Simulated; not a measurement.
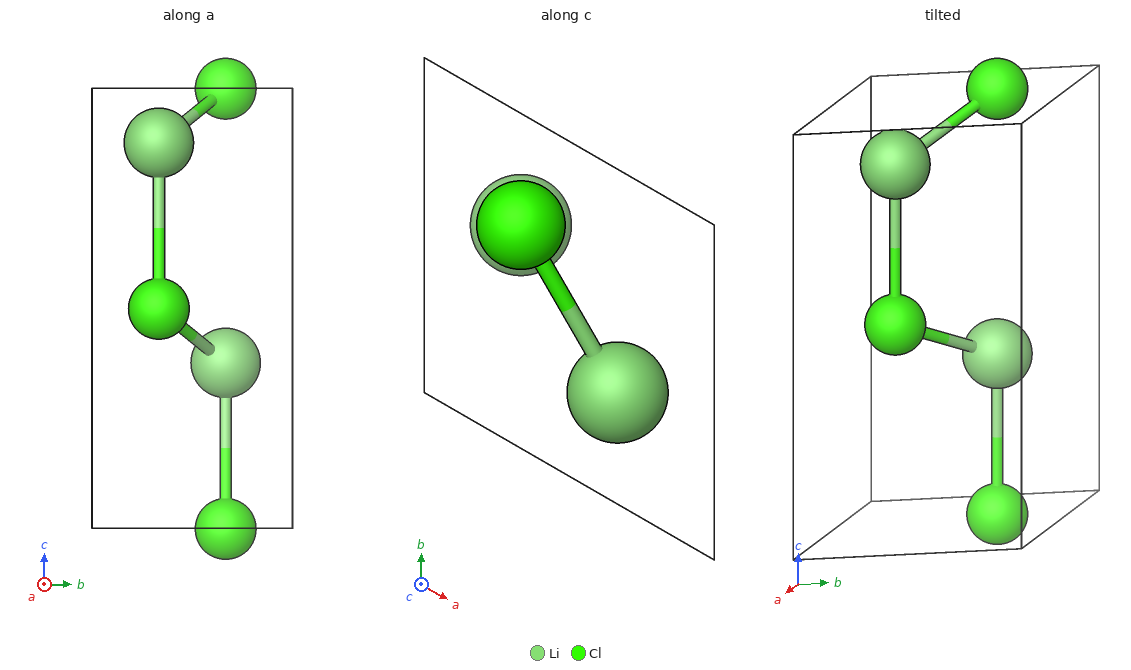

The structure above is drawn in ball-and-stick style and viewed along the a axis, along the c axis and slightly off an axis. The conventional unit cell is outlined; an atom on or near a face, edge or corner is repeated at each equivalent position.

The cell is given by a = 3.61 Å, b = 3.61 Å, c = 6.87 Å, α = 90.00°, β = 90.00°, γ = 120.00°.

A stick is drawn for Cl–Li up to 2.83 Å (cut-off distances).

**Formula?**

LiCl. The cell holds 2 Li, 2 Cl, counting shared atoms by their share.

**Identify the space group.**

P6_3mc (No. 186), with Li on 2b and Cl on 2b.

**How do the bonded atoms link up through the crystal?**

The bonds build a three-dimensional framework.

Its origin is a structure listed in the Materials Project. The cell was then strained or its atoms displaced on purpose. The program was used for an electronic-structure calculation on it.

Timing: the PBEsol single point behind this (4 atoms in its input) took 8.6 s of wall time on one thread of Arm Neoverse N1. The host was shared with other jobs. The program was a development build.
